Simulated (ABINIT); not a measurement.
# MnAu (P4/mmm) in ABINIT: single point with LDA

Aim: the single point of MnAu with LDA.

Program: ABINIT 10.8.3 (patched build). These are calculated values, not measurements. Logs are shortened: lines on timing, memory, paths and dates and some standing lists are left out, and cuts for length are marked. The log counts tension as positive stress, the text compression.

## (1) The structure

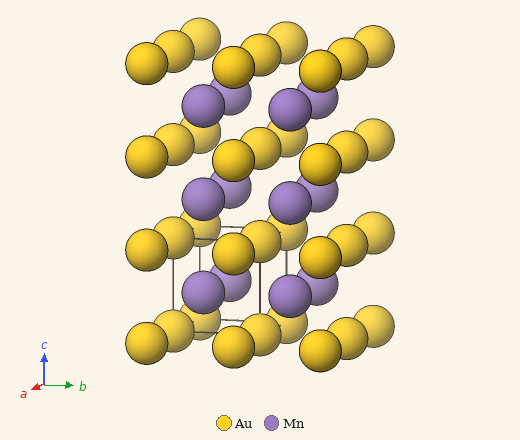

The structure, seen slightly off an axis (gold amber, manganese light purple).

The cell comes from a database or a generator and needn't be the stable form of this composition.

## (2) Single point, LDA, collinear spin, ferromagnetic start

run.abi

```
pp_dirpath "./"
pseudos "Au.upf, Mn.upf"

acell 3.188725 3.188725 3.309863 Angstrom
rprim
     1.0000000000     0.0000000000     0.0000000000
     0.0000000000     1.0000000000     0.0000000000
     0.0000000000     0.0000000000     1.0000000000
ntypat 2
znucl 79 25
natom 2
typat 1 2
xred
     0.0000000000     0.0000000000     0.0000000000
     0.5000000000     0.5000000000     0.5000000000

ecut 46.0

kptopt 1
ngkpt 6 6 6
nshiftk 1
shiftk 0.0 0.0 0.0

ixc 7

nband 22
occopt 3
tsmear 0.00183747

nsppol 2
spinat
     0.0000000000     0.0000000000     0.0000000000
     0.0000000000     0.0000000000     4.0000000000

nstep 100
tolvrs 1.0e-10

iomode 3
prtwf 0
prteig 0
prtebands 0
prtden 1
prtvha 1
prtvclmb 1
prtpot 1
```

Potentials or basis: PseudoDojo NC SR LDA v0.4.1 standard.

The run is started by

```
$ mpirun --bind-to none -np 4 abinit run.abi > log 2>&1
```

run.abo:

```text
.Version 10.8.3 of ABINIT
 Symmetries : space group P4/m m m (#123); Bravais tP (primitive tetrag.)
================================================================================
 Values of the parameters that define the memory need of the present run
     intxc =       0    ionmov =       0      iscf =       7    lmnmax =       7
     lnmax =       7     mgfft =      40  mpssoang =       4    mqgrid =    3001
     natom =       2  nloc_mem =       1    nspden =       2   nspinor =       1
    nsppol =       2      nsym =      16    n1xccc =    2501    ntypat =       2
    occopt =       3   xclevel =       1
       mpw =        3402          nfft =       64000          nkpt =          40
================================================================================
================================================================================

--------------------------------------------------------------------------------
------------- Echo of variables that govern the present computation ------------
--------------------------------------------------------------------------------
 -outvars: echo values of preprocessed input variables --------
            acell      6.0258169408E+00  6.0258169408E+00  6.2547345843E+00 Bohr
              amu      1.96966540E+02  5.49380500E+01
             ecut      4.60000000E+01 Hartree
              ixc           7
         kptrlatt        6    0    0      0    6    0      0    0    6
          kptrlen      3.61549016E+01
            natom           2
            nband          22
            ngfft          40      40      40
             nkpt          40
           nspden           2
           nsppol           2
            nstep         100
             nsym          16
           ntypat           2
           occopt           3
        prtebands           0
           prteig           0
           prtpot           1
         prtvclmb           1
           prtvha           1
            prtwf           0
          spgroup         123
           spinat      0.0000000000E+00  0.0000000000E+00  0.0000000000E+00
                       0.0000000000E+00  0.0000000000E+00  4.0000000000E+00
           tolvrs      1.00000000E-10
           tsmear      1.83747000E-03 Hartree
            typat      1  2
           xangst      0.0000000000E+00  0.0000000000E+00  0.0000000000E+00
                       1.5943625000E+00  1.5943625000E+00  1.6549315000E+00
            xcart      0.0000000000E+00  0.0000000000E+00  0.0000000000E+00
                       3.0129084704E+00  3.0129084704E+00  3.1273672921E+00
             xred      0.0000000000E+00  0.0000000000E+00  0.0000000000E+00
                       5.0000000000E-01  5.0000000000E-01  5.0000000000E-01
            znucl       79.00000   25.00000

================================================================================

 chkinp: Checking input parameters for consistency.

================================================================================
== DATASET  1 ==================================================================

--- !DatasetInfo
iteration_state: {dtset: 1, }
dimensions: {natom: 2, nkpt: 40, mband: 22, nsppol: 2, nspinor: 1, nspden: 2, mpw: 3402, }
cutoff_energies: {ecut:  46.0, pawecutdg:  -1.0, }
electrons: {nelect:   3.40000000E+01, charge:   0.00000000E+00, occopt:   3.00000000E+00, tsmear:   1.83747000E-03, }
meta: {optdriver: 0, ionmov: 0, optcell: 0, iscf: 7, paral_kgb: 0, }
...

 Exchange-correlation functional for the present dataset will be:
  LDA: Perdew-Wang 92 LSD fit to Ceperley-Alder data - ixc=7
  J.P.Perdew and Y.Wang, PRB 45, 13244 (1992)

 Real(R)+Recip(G) space primitive vectors, cartesian coordinates (Bohr,Bohr^-1):
 R(1)=  6.0258169  0.0000000  0.0000000  G(1)=  0.1659526  0.0000000  0.0000000
 R(2)=  0.0000000  6.0258169  0.0000000  G(2)=  0.0000000  0.1659526  0.0000000
 R(3)=  0.0000000  0.0000000  6.2547346  G(3)=  0.0000000  0.0000000  0.1598789
 Unit cell volume ucvol=  2.2711235E+02 bohr^3
 Angles (23,13,12)=  9.00000000E+01  9.00000000E+01  9.00000000E+01 degrees

 getcut: wavevector=  0.0000  0.0000  0.0000  ngfft=  40  40  40
         ecut(hartree)=     46.000   => boxcut(ratio)=   2.09463

--- Pseudopotential description ------------------------------------------------
- pspini: atom type   1  psp file is ./Au.upf
[... 39 lines left out ...]
  sigma(2 2)=  4.51582947E-04  sigma(3 1)=  0.00000000E+00
  sigma(3 3)=  4.22823446E-04  sigma(2 1)=  0.00000000E+00

--- !ResultsGS
iteration_state: {dtset: 1, }
comment   : Summary of ground state results
lattice_vectors:
- [  6.0258169,   0.0000000,   0.0000000, ]
- [  0.0000000,   6.0258169,   0.0000000, ]
- [  0.0000000,   0.0000000,   6.2547346, ]
lattice_lengths: [   6.02582,    6.02582,    6.25473, ]
lattice_angles: [ 90.000,  90.000,  90.000, ] # degrees, (23, 13, 12)
lattice_volume:   2.2711235E+02
convergence: {deltae: -3.581E-12, res2:  2.638E-11, residm:  5.454E-04, diffor: null, }
etotal    :  -2.56337116E+02
entropy   :   0.00000000E+00
fermie    :   3.98376310E-01
cartesian_stress_tensor: # hartree/bohr^3
- [  4.51582947E-04,   0.00000000E+00,   0.00000000E+00, ]
- [  0.00000000E+00,   4.51582947E-04,   0.00000000E+00, ]
- [  0.00000000E+00,   0.00000000E+00,   4.22823446E-04, ]
pressure_GPa:  -1.3004E+01
xred      :
- [  0.0000E+00,   0.0000E+00,   0.0000E+00, Au]
- [  5.0000E-01,   5.0000E-01,   5.0000E-01, Mn]
cartesian_forces: # hartree/bohr
- [ -0.00000000E+00,  -0.00000000E+00,  -0.00000000E+00, ]
- [ -0.00000000E+00,  -0.00000000E+00,  -0.00000000E+00, ]
force_length_stats: {min:   0.00000000E+00, max:   0.00000000E+00, mean:   0.00000000E+00, }
...

 Integrated electronic and magnetization densities in atomic spheres:
 ------------------------------------------------------------------------------------------------------------
 Radius=ratsph(iatom), smearing ratsm=  0.0000. Diff(up-dn)=approximate z local magnetic moment.
    Atom    Radius    up_density   dn_density  Total(up+dn)  Diff(up-dn)
    1 Au   2.00000     7.835045     7.726953     15.561998     0.108092
    2 Mn   2.00000     8.230692     4.579512     12.810205     3.651180
 ------------------------------------------------------------------------------------------------------------
  Sum:                16.065737    12.306466     28.372203     3.759272
 Total magnetization (from the atomic spheres):                3.759272
 Total magnetization (exact up - dn):                          4.066468

================================================================================

 ----iterations are completed or convergence reached----

 Mean square residual over all n,k,spin=   46.588E-08; max=  54.541E-05
 reduced coordinates (array xred) for    2 atoms
       0.000000000000      0.000000000000      0.000000000000
       0.500000000000      0.500000000000      0.500000000000
 rms dE/dt=  0.0000E+00; max dE/dt=  0.0000E+00; dE/dt below (all hartree)
    1       0.000000000000      0.000000000000      0.000000000000
    2       0.000000000000      0.000000000000      0.000000000000

 cartesian coordinates (angstrom) at end:
    1      0.00000000000000     0.00000000000000     0.00000000000000
    2      1.59436250000000     1.59436250000000     1.65493150000000

 cartesian forces (hartree/bohr) at end:
    1     -0.00000000000000    -0.00000000000000    -0.00000000000000
    2     -0.00000000000000    -0.00000000000000    -0.00000000000000
 frms,max,avg= 0.0000000E+00 0.0000000E+00   0.000E+00  0.000E+00  0.000E+00 h/b

 cartesian forces (eV/Angstrom) at end:
    1     -0.00000000000000    -0.00000000000000    -0.00000000000000
    2     -0.00000000000000    -0.00000000000000    -0.00000000000000
 frms,max,avg= 0.0000000E+00 0.0000000E+00   0.000E+00  0.000E+00  0.000E+00 e/A
 length scales=  6.025816940835  6.025816940835  6.254734584276 bohr
              =  3.188725000000  3.188725000000  3.309863000000 angstroms
 Fermi (or HOMO) energy (hartree) =   0.39838   Average Vxc (hartree)=  -0.47940
 Magnetization (Bohr magneton)=  4.06646753E+00
 Total spin up =  1.90332338E+01   Total spin down =  1.49667662E+01
 Eigenvalues (hartree) for nkpt=  40  k points, SPIN UP:
 kpt#   1, nband= 22, wtk=  0.00463, kpt=  0.0000  0.0000  0.0000 (reduced coord)
  -3.50521   -2.55765   -1.71184   -1.71166   -1.71166   -1.42602   -1.42548   -1.42548
   0.06174    0.17260    0.17296    0.23963    0.23963    0.24611    0.31147    0.31748
   0.34436    0.34586    0.34586    0.59463    0.63445    0.63445
      occupation numbers for kpt#   1
   1.00000    1.00000    1.00000    1.00000    1.00000    1.00000    1.00000    1.00000
   1.00000    1.00000    1.00000    1.00000    1.00000    1.00000    1.00000    1.00000
   1.00000    1.00000    1.00000    0.00000    0.00000    0.00000
 prteigrs : prtvol=0 or 1, do not print more k-points.

 Eigenvalues (hartree) for nkpt=  40  k points, SPIN DOWN:
 kpt#   1, nband= 22, wtk=  0.00463, kpt=  0.0000  0.0000  0.0000 (reduced coord)
  -3.50236   -2.42228   -1.70878   -1.70848   -1.70848   -1.28520   -1.28485   -1.28485
   0.07586    0.18464    0.18604    0.25363    0.25363    0.25899    0.42081    0.42663
   0.46263    0.46263    0.46283    0.61385    0.65380    0.65380
      occupation numbers for kpt#   1
   1.00000    1.00000    1.00000    1.00000    1.00000    1.00000    1.00000    1.00000
   1.00000    1.00000    1.00000    1.00000    1.00000    1.00000    0.00000    0.00000
   0.00000    0.00000    0.00000    0.00000    0.00000    0.00000
 prteigrs : prtvol=0 or 1, do not print more k-points.

--- !EnergyTerms
iteration_state     : {dtset: 1, }
comment             : Components of total free energy in Hartree
kinetic             :  9.07734041993443E+01
hartree             :  5.56363124264988E+01
xc                  : -4.32395341416060E+01
Ewald energy        : -1.73712049898364E+02
psp_core            :  7.27421440922503E+00
local_psp           : -1.87584369516960E+02
non_local_psp       : -5.48451700738897E+00
internal            : -2.56336539529251E+02
'-kT*entropy'       : -5.76744604830748E-04
total_energy        : -2.56337116273856E+02
total_energy_eV     : -6.97528828010883E+03
band_energy         : -2.57703686283537E+01
...

 Cartesian components of stress tensor (hartree/bohr^3)
  sigma(1 1)=  4.51582947E-04  sigma(3 2)=  0.00000000E+00
  sigma(2 2)=  4.51582947E-04  sigma(3 1)=  0.00000000E+00
  sigma(3 3)=  4.22823446E-04  sigma(2 1)=  0.00000000E+00

-Cartesian components of stress tensor (GPa)         [Pressure= -1.3004E+01 GPa]
- sigma(1 1)=  1.32860290E+01  sigma(3 2)=  0.00000000E+00
- sigma(2 2)=  1.32860290E+01  sigma(3 1)=  0.00000000E+00
- sigma(3 3)=  1.24398953E+01  sigma(2 1)=  0.00000000E+00

== END DATASET(S) ==============================================================
================================================================================

 -outvars: echo values of variables after computation  --------
            acell      6.0258169408E+00  6.0258169408E+00  6.2547345843E+00 Bohr
           etotal     -2.5633711627E+02
            fcart     -0.0000000000E+00 -0.0000000000E+00 -0.0000000000E+00
                      -0.0000000000E+00 -0.0000000000E+00 -0.0000000000E+00
           strten      4.5158294740E-04  4.5158294740E-04  4.2282344612E-04
                       0.0000000000E+00  0.0000000000E+00  0.0000000000E+00
           xangst      0.0000000000E+00  0.0000000000E+00  0.0000000000E+00
                       1.5943625000E+00  1.5943625000E+00  1.6549315000E+00
             xred      0.0000000000E+00  0.0000000000E+00  0.0000000000E+00
                       5.0000000000E-01  5.0000000000E-01  5.0000000000E-01
 Calculation completed.
```

It took 61 s on 4 MPI ranks of Intel Xeon Platinum 8488C (Sapphire Rapids), shared host; peak memory 0.4 GiB.

Results:

```yaml
Free_energy: -6975.2883 eV
Pressure: -13.0 GPa
Band_gap_on_the_k_mesh: none (metal or under the smearing width)
Net_moment: 4.07 μB per cell
Site_moments: Au +0.11; Mn +3.65 μB
Valence_electrons_inside_the_program's_atomic_spheres: Au 15.56; Mn 12.81
```

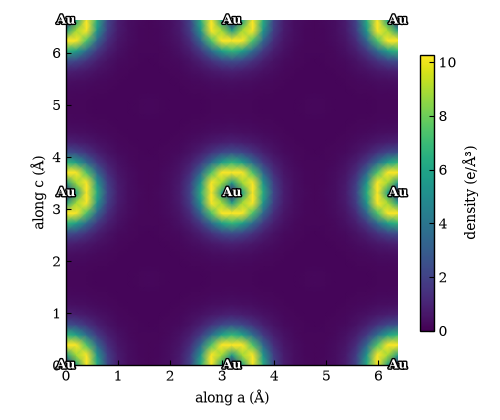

Electron density as the program wrote it (valence pseudo-density) in the ac plane at y = 0.000 (fractional), which holds Au.
